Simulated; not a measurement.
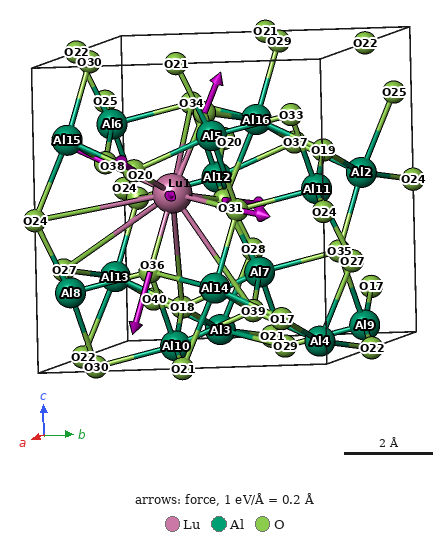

Starting geometry of a defect cell of composition LuAl15O24 with the computed forces as purple arrows. A ball-and-stick model of the cell of the calculation (origin shifted), seen slightly off an axis.

All numbers below come from DFT PBE, scalar-relativistic, plane waves, PAW. Settings: plane-wave cutoff 420 eV; k-point mesh 2 × 2 × 2; occupations gaussian; smearing width 0.02 eV; mesh shifted by (0.5, 0.5, 0.5); no spin polarisation; atoms relaxed in a fixed cell; force threshold 0.03 eV/Å; at most 40 steps.

Question: Is this structure relaxed? If not, where do the atoms go?

Answer: It isn't relaxed: the largest force vector, on O atoms, is 7.62 eV/Å. The final displacements follow the starting forces only in part (cosine between the two patterns 0.81). Over 5 geometry steps the energy falls by 3.592 eV per cell of the calculation. Largest force component: 6.8 eV/Å at the start, 0.0095 eV/Å at the end. The largest moves, 0.26 Å, are those of O atoms. By element the largest moves are O 0.26 Å, Lu 0.22 Å, Al 0.07 Å. The cell stays as it was. Among the contacts that change: Lu–O 1.991 → 2.239 Å, Lu–O 3.465 → 3.227 Å, Al–Lu 2.681 → 2.890 Å, Lu–O 1.874 → 2.046 Å. Bond angles that change, for instance: O–Lu–O 164.2° → 152.4°, Lu–O–Al 132.2° → 121.8°, Al–O–Al 132.2° → 142.5°. The run took 18 s on 8 threads of Arm Neoverse V1 (shared host), peak memory 0.85 GiB.

Limits of the set-up: the periodic images lie only 7.1 Å apart, so the values are limited by the cell's size.
